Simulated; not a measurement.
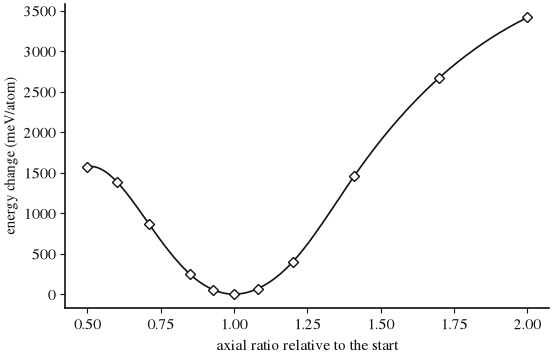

The picture above shows the energy change against relative axial ratio for AlN, space group Fm-3m (No. 225).

The given structure:
```xyz
2
Lattice="0.0000 2.0345 2.0345 2.0345 0.0000 2.0345 2.0345 2.0345 0.0000" Properties=species:S:1:pos:R:3 pbc="T T T"
Al    2.0345    2.0345    2.0345
N     0.0000    0.0000    0.0000
```

Calculation: deformation of a crystal at fixed volume, lengths along the axis scaled against those across it, fractional coordinates fixed, by plane-wave density functional theory with PAW datasets, free energies less that of the undisturbed cell, pressure positive in compression; scalar-relativistic. Level: PBE, no spin polarisation.

- wave cutoff: 420 eV
- k mesh: 10×10×10
- occupations: Gaussian
- smearing width: 0.05 eV
- k shift: (0, 0, 0) (mesh steps)
- start: as given
- path: trigonal
- axis direction: (0.5774, 0.5774, 0.5774) (Cartesian unit vector)

From this curve and the settings, what does the calculation give for the pressure and gap on the k mesh at the same points?

The pressure goes from 12.4 GPa at relative axial ratio 0.50 to 64.6 GPa at 2.00, not monotonically, with a low of 0.3 GPa at 1.00. The gap on the k mesh is closed at 6 of the 11 points and is largest, 4.446 eV, at 1.00.

| axial ratio relative to the start | pressure (GPa) | gap on the k mesh (eV) |
| --- | --- | --- |
| 0.50 | 12.4 | 0.000 |
| 0.60 | 10.9 | 0.000 |
| 0.71 | 6.6 | 0.000 |
| 0.85 | 2.1 | 1.952 |
| 0.93 | 0.7 | 3.380 |
| 1.00 | 0.3 | 4.446 |
| 1.08 | 0.8 | 3.548 |
| 1.20 | 3.7 | 1.827 |
| 1.41 | 17.9 | 0.000 |
| 1.70 | 43.7 | 0.000 |
| 2.00 | 64.6 | 0.000 |

Caveats: gap closes along the scan on a mesh chosen for the insulator; no spin polarisation, a magnetic state may lie lower; reference crystal is not relaxed.

Cost: 11 of the runs behind this (PBE single point; inputs of 2 atoms) took 0.63 to 1.3 s of wall time each (median 0.9 s), on one thread of AMD EPYC 7R13 (Zen 3). Launch command: `dft run input.yaml --threads 1 --pin off --max-ram 2560MiB --backend cpu --events-out ev --progress --plain --runs-dir out`. The hosts were shared with other jobs. The program was a development build.
